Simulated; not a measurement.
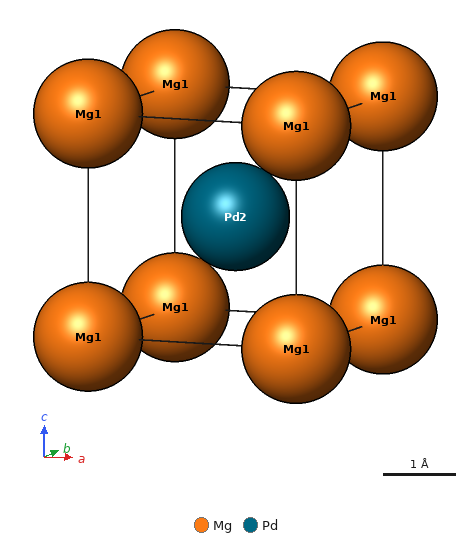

The starting structure (spheres-only view of the cell of the calculation, seen slightly off an axis; atoms are numbered from 1 in the order of the input). An atom can appear more than once, as a periodic image.

# Run report: MgPd, nudged elastic band (part 1 of 2)

System: MgPd (Pm-3m, 2 atoms in the cell).
Method: DFT, PBE, PAW with the program's default frozen-core files, scalar-relativistic, no spin polarisation.

The structure derives from an entry of the Crystallography Open Database. It belongs to a series of runs on one base structure; here: atom 1 (Mg) and its images move by one cell vector a. Figures and captions count atoms from 1; the log counts them from 0 in places.

**Log**
```
Warning: neb: disabling space-group detection — the band's intermediate images generally break the endpoint symmetry, so no spatial operation reduces the k-mesh or symmetrises the density, except that a semilocal band can use its path's symmetry ahead of convergence; time reversal is kept, so that k and −k are solved as one point where they differ and the mesh holds both, and exact exchange and, on two spinor components, a DFT+U term hold to it where the run has them: on two components no moment then forms, and a state that bears one, which a typed moment (crystal.atoms[].spin; refused beside efield: under a hybrid functional) reaches, can lie lower, under hf by electronvolts; crystal.symmetry.detect: false (a key that needs symmetry detection or time reversal refuses this as the deck is read) with time_reversal: false beside it drops time reversal too
Warning: between the path's two end points as given, atom 0 moves 3.160 Å, but a periodic copy of its final position lies 0.000 Å from its initial position (atoms with a nearer copy: 1). The path is placed between the positions as given. If the final geometry was wrapped back into the cell, it goes the long way round and its barrier is wrong: give each position of final_atoms that was wrapped, be it another atom's, in the copy that is meant, in a crystal or on a slab the one nearest to the atom's initial position, of atoms alone in their cell the one beside the others as in crystal.atoms, all in one place with crystal.atoms. If the atom really moves that far, or all atoms stand shifted by as much, ignore this warning
Engine: dft, aarch64-unknown-linux-gnu
Pseudopotentials: kind: paw
Pseudopotential: Mg, paw, valence charge 10, recommended cutoff 420 eV (normal), Mg.paw
Pseudopotential: Pd, paw, valence charge 18, recommended cutoff 420 eV (normal), Pd.paw
Functional definition: PBE
  parameter kappa = 0.804
  parameter beta = 0.06672455060314922
  exchange = pbe_x(kappa = kappa, mu = beta*pi^2/3)
  correlation = pbe_c(beta = beta)
parallel-image band execution: 3 concurrent image workers
NEB image 0
Crystal: 2 atoms, lattice volume = 31.554 Å³
Basis set: ecut = 420 eV, 619 PW (Γ), exchange–correlation on 48×48×48 points (8 copies of the dense FFT grid, shifted against one another)
Bands: 18, of which v1, the nominal top of the filled ones, is band 14 counted from 1 (13 counted from 0)
Symmetry: 1 space group operations
k-points: 172 of 343 (time reversal used)
Non-local potential: Mg, projectors of the file, l = 0: 3, l = 1: 2, l = 2: 1
Non-local potential: Pd, projectors of the file, l = 0: 2, l = 1: 2, l = 2: 2, l = 3: 1
PAW form: soft (Blöchl's): semilocal exchange-correlation on the pseudo side does not see the compensation charge
PAW one-centre angular grid: Mg, 110 points (default); XC on 64 Gauss nodes
PAW one-centre angular grid: Pd, 590 points (default); XC on 64 Gauss nodes
Initial density: superposition of atomic densities (neutral atoms: chi_scale 0, normalization atom), corrected by the library's trained network
Initial wavefunctions: pseudopotential atomic-orbital guess
Functional: x = pbe(κ = 0.804, μ = 0.2195149727645171), c = pbe(β = 0.06672455060314922)
SCF iter   1: F=—  HF=-8898.091717 eV  |F-HF|=—  |Δ(HF+E_count)|=         —  Δρ=1.11e-3  dr2=2.11e-4  ethr=1.77e-3  ⟨swp⟩=5.5  Hψ=14803  notcnv=0
preconditioner: auto → none  [insulator: Δε(μ)=0.164 eV  Ē_g=9.271 eV  σ=0.050 eV  W_gap=0.67  n_scr=6 (ndim 8)  ℏωp=22.9 eV  f_vac=0.000  D(μ)=0.96/eV (n_scr^D=6)  ε∞_Penn≈7.1]
SCF iter   2: F=—  HF=-8898.092071 eV  |F-HF|=—  |Δ(HF+E_count)|=   3.53e-4  Δρ=5.02e-4  dr2=3.86e-5  ethr=7.55e-7  ⟨swp⟩=2.4  Hψ=6805  notcnv=0
SCF iter   3: F=—  HF=-8898.092073 eV  |F-HF|=—  |Δ(HF+E_count)|=   2.54e-6  Δρ=5.41e-5  dr2=3.93e-7  ethr=1.38e-7  ⟨swp⟩=2.3  Hψ=4450  notcnv=0
iter 4 did not close the SCF: its close was put off for the readings that it lacked (scf_convergence_deferred on its scf_iter line)
SCF iter   4: F=-8898.092073 eV  HF=-8898.092073 eV  |F-HF|=1.22e-9  |Δ(HF+E_count)|=   1.83e-7  Δρ=1.28e-5  dr2=1.55e-8  ethr=1.40e-9  ⟨swp⟩=2.2  Hψ=4547  notcnv=0
iter 5 did not close the SCF: its close was put off for the readings that it lacked (scf_convergence_deferred on its scf_iter line)
SCF iter   5: F=-8898.092073 eV  HF=-8898.092073 eV  |F-HF|=8.77e-10  |Δ(HF+E_count)|=   9.37e-9  Δρ=3.98e-6  dr2=2.48e-9  ethr=5.53e-11  ⟨swp⟩=2.0  Hψ=4462  notcnv=0
SCF iter   6: F=-8898.092073 eV  HF=-8898.092073 eV  |F-HF|=9.64e-11  |Δ(HF+E_count)|=  2.69e-10  Δρ=1.18e-6  dr2=2.44e-10  ethr=8.84e-12  ⟨swp⟩=1.7  Hψ=8252  notcnv=0
SCF 1 converged in 6 iterations: F = -8898.092073 eV  dr2 = 2.44e-10
  greatest PAW one-centre occupation: 1.000 electrons in one spin orbital (limit 2), on the Mg atom at site 0 (counted from 0), in its partial waves of l = 0
NSCF: frozen V_eff on 172 k-points
NEB image 4
SCF iter   1: F=—  HF=-8898.091718 eV  |F-HF|=—  |Δ(HF+E_count)|=         —  Δρ=1.11e-3  dr2=2.11e-4  ethr=1.77e-3  ⟨swp⟩=5.5  Hψ=14803  notcnv=0
SCF iter   2: F=—  HF=-8898.092070 eV  |F-HF|=—  |Δ(HF+E_count)|=   3.52e-4  Δρ=5.02e-4  dr2=3.86e-5  ethr=7.55e-7  ⟨swp⟩=2.4  Hψ=6805  notcnv=0
SCF iter   3: F=—  HF=-8898.092073 eV  |F-HF|=—  |Δ(HF+E_count)|=   3.46e-6  Δρ=5.42e-5  dr2=3.93e-7  ethr=1.38e-7  ⟨swp⟩=2.3  Hψ=4460  notcnv=0
iter 4 did not close the SCF: its close was put off for the readings that it lacked (scf_convergence_deferred on its scf_iter line)
SCF iter   4: F=-8898.092073 eV  HF=-8898.092073 eV  |F-HF|=1.20e-9  |Δ(HF+E_count)|=   1.84e-7  Δρ=1.28e-5  dr2=1.55e-8  ethr=1.41e-9  ⟨swp⟩=2.2  Hψ=4558  notcnv=0
iter 5 did not close the SCF: its close was put off for the readings that it lacked (scf_convergence_deferred on its scf_iter line)
SCF iter   5: F=-8898.092073 eV  HF=-8898.092073 eV  |F-HF|=8.64e-10  |Δ(HF+E_count)|=   9.34e-9  Δρ=3.97e-6  dr2=2.47e-9  ethr=5.54e-11  ⟨swp⟩=2.0  Hψ=4477  notcnv=0
SCF iter   6: F=-8898.092073 eV  HF=-8898.092073 eV  |F-HF|=9.82e-11  |Δ(HF+E_count)|=  2.80e-10  Δρ=1.18e-6  dr2=2.45e-10  ethr=8.82e-12  ⟨swp⟩=1.7  Hψ=8221  notcnv=0
SCF 2 converged in 6 iterations: F = -8898.092073 eV  dr2 = 2.45e-10
[... from here on the iterations of each SCF are left out, up to the last one ...]
NSCF: frozen V_eff on 172 k-points
NEB end point (image 0): max|allowed force component| = 4.481e-7 eV/Å (the criterion of neb.relax_end_points is 1.000e-2)
NEB end point (image 4): max|allowed force component| = 4.967e-7 eV/Å (the criterion of neb.relax_end_points is 1.000e-2)
NEB image 0, for its relaxation
Initial density: handed on by an earlier stage of this run
Initial wavefunctions: those handed on with the density
preconditioner: auto → none  [insulator: Δε(μ)=0.161 eV  Ē_g=9.267 eV  σ=0.050 eV  W_gap=0.67  n_scr=6 (ndim 8)  ℏωp=22.9 eV  f_vac=0.000  D(μ)=0.97/eV (n_scr^D=6)  ε∞_Penn≈7.1]
SCF 3 converged in 6 iterations: F = -8898.092073 eV  dr2 = 1.55e-13
NEB image 0, for its relaxation
SCF 4 converged in 6 iterations: F = -8898.091641 eV  dr2 = 8.33e-12
NEB image 0, for its relaxation
preconditioner: auto → none  [insulator: Δε(μ)=0.161 eV  Ē_g=9.266 eV  σ=0.050 eV  W_gap=0.67  n_scr=6 (ndim 8)  ℏωp=22.9 eV  f_vac=0.000  D(μ)=0.97/eV (n_scr^D=6)  ε∞_Penn≈7.1]
SCF 5 converged in 6 iterations: F = -8898.091641 eV  dr2 = 4.43e-11
NEB image 0, for its relaxation
SCF 6 converged in 6 iterations: F = -8898.091641 eV  dr2 = 2.97e-11
NEB image 0, for its relaxation
SCF 7 converged in 6 iterations: F = -8898.091641 eV  dr2 = 4.22e-11
NEB image 0, for its relaxation
SCF 8 converged in 6 iterations: F = -8898.091641 eV  dr2 = 2.81e-11
NEB image 0, for its relaxation
SCF 9 converged in 6 iterations: F = -8898.091641 eV  dr2 = 4.27e-11
NEB image 0, for its relaxation
SCF 10 converged in 6 iterations: F = -8898.092073 eV  dr2 = 1.41e-11
NEB image 0
SCF 11 converged in 6 iterations: F = -8898.092073 eV  dr2 = 1.66e-13
NSCF: frozen V_eff on 172 k-points
NEB end point (image 0): relaxed in 48 SCF iterations, 0.000000 eV lower, largest move of an atom 0.000 Å; tested for a saddle point, 0 escaped on the way
NEB image 4, for its relaxation
SCF 12 converged in 6 iterations: F = -8898.092073 eV  dr2 = 1.55e-13
NEB image 4, for its relaxation
SCF 13 converged in 6 iterations: F = -8898.091641 eV  dr2 = 8.43e-12
NEB image 4, for its relaxation
SCF 14 converged in 6 iterations: F = -8898.091641 eV  dr2 = 4.40e-11
NEB image 4, for its relaxation
SCF 15 converged in 6 iterations: F = -8898.091641 eV  dr2 = 2.96e-11
NEB image 4, for its relaxation
SCF 16 converged in 6 iterations: F = -8898.091641 eV  dr2 = 4.27e-11
NEB image 4, for its relaxation
SCF 17 converged in 6 iterations: F = -8898.091641 eV  dr2 = 2.88e-11
NEB image 4, for its relaxation
SCF 18 converged in 6 iterations: F = -8898.091641 eV  dr2 = 4.29e-11
NEB image 4, for its relaxation
SCF 19 converged in 6 iterations: F = -8898.092073 eV  dr2 = 1.38e-11
NEB image 4
SCF 20 converged in 6 iterations: F = -8898.092073 eV  dr2 = 1.68e-13
NSCF: frozen V_eff on 172 k-points
NEB end point (image 4): relaxed in 48 SCF iterations, 0.000000 eV lower, largest move of an atom 0.000 Å; tested for a saddle point, 0 escaped on the way
NEB image 1
Symmetry: 8 space group operations
k-points: 40 of 343 (time reversal used)
preconditioner: auto → none  [metal: Δε(μ)=0.124 eV  Ē_g=9.560 eV  σ=0.050 eV  W_gap=0.43  n_scr=6 (ndim 8)  ℏωp=22.9 eV  f_vac=0.000  D(μ)=0.64/eV (n_scr^D=0)  sad-step TF]
SCF 21 converged in 6 iterations: F = -8896.836966 eV  dr2 = 5.34e-9
NEB image 2
preconditioner: auto → none  [insulator: Δε(μ)=0.192 eV  Ē_g=9.761 eV  σ=0.050 eV  W_gap=0.68  n_scr=6 (ndim 8)  ℏωp=22.9 eV  f_vac=0.000  D(μ)=0.50/eV (n_scr^D=0)  ε∞_Penn≈6.5]
SCF 22 converged in 6 iterations: F = -8895.236390 eV  dr2 = 1.12e-10
NEB image 3
SCF 23 converged in 6 iterations: F = -8896.836966 eV  dr2 = 5.19e-9
NEB iter   1: max|band force component| = 2.448e-7 eV/Å  barrier→ = 2.8557 eV  barrier← = 2.8557 eV  CI = image 2  Δτ_max = 0.0000 Å  (42 SCF iters)
NEB image 1
preconditioner: auto → none  [metal: Δε(μ)=0.028 eV  Ē_g=9.544 eV  σ=0.050 eV  W_gap=0.14  n_scr=6 (ndim 8)  ℏωp=22.9 eV  f_vac=0.000  D(μ)=0.63/eV (n_scr^D=0)]
SCF 24 converged in 6 iterations: F = -8896.836966 eV  dr2 = 6.47e-16
NEB image 2
preconditioner: auto → none  [insulator: Δε(μ)=0.186 eV  Ē_g=9.727 eV  σ=0.050 eV  W_gap=0.67  n_scr=6 (ndim 8)  ℏωp=22.9 eV  f_vac=0.000  D(μ)=0.51/eV (n_scr^D=0)  ε∞_Penn≈6.5]
SCF 25 converged in 6 iterations: F = -8895.236390 eV  dr2 = 4.08e-15
NEB image 3
SCF 26 converged in 6 iterations: F = -8896.836966 eV  dr2 = 6.79e-16
NEB image 1
NSCF: frozen V_eff on 172 k-points
NEB image 3
NSCF: frozen V_eff on 172 k-points
NEB image 2
NSCF: frozen V_eff on 172 k-points
the band table was solved once a step of the walk had ended and its energy, with any forces and stress, was formed, with the checks that follow a solve (14578 applications of the Hamiltonian). They found nothing against the state; the energy, forces and stress were not computed again (output.eigenvalues in the input reference)
```

The run behind this (2 atoms in its input) took 82 s of wall time on 4 threads of Arm Neoverse V2, with a peak memory of 0.78 GiB. The command was `dft run input.yaml --threads 4 --pin off --max-ram 4096MiB --backend cpu --events-out ev --progress --plain --runs-dir out`. The host was shared, so the time is rough. The program was a development build.
